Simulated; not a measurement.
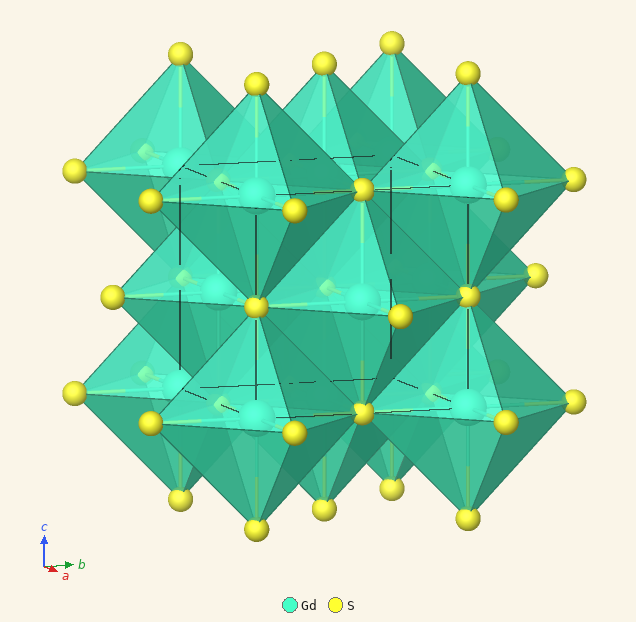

We look at a polyhedral model of the crystal slightly off an axis. One conventional unit cell is framed, with atoms on its boundary repeated. Some atoms of the next cells are drawn as well.

The composition is GdS.

> Structure type?

Rock salt (NaCl type).

> What is the coordination of Gd?

Each Gd has six S in an octahedral arrangement.

> Is the bonded network molecular, chain-like, layered or three-dimensional?

The bonds build a three-dimensional framework.

> What shapes are drawn, and how do they link up?

The polyhedra are GdS6 octahedra; they share corners and edges.

The model was built from a structure listed in the Materials Project. The cell was then strained or its atoms displaced on purpose. The program was used for an electronic-structure calculation on it.

At this level of theory the cell isn't at rest (stretched, at -7 GPa), so its distances can differ from those at equilibrium, the more so the softer the solid.

Run time: the run behind this (2 atoms in its input) took 8.1 s of wall time on one thread (processor not recorded). The program was a development build.
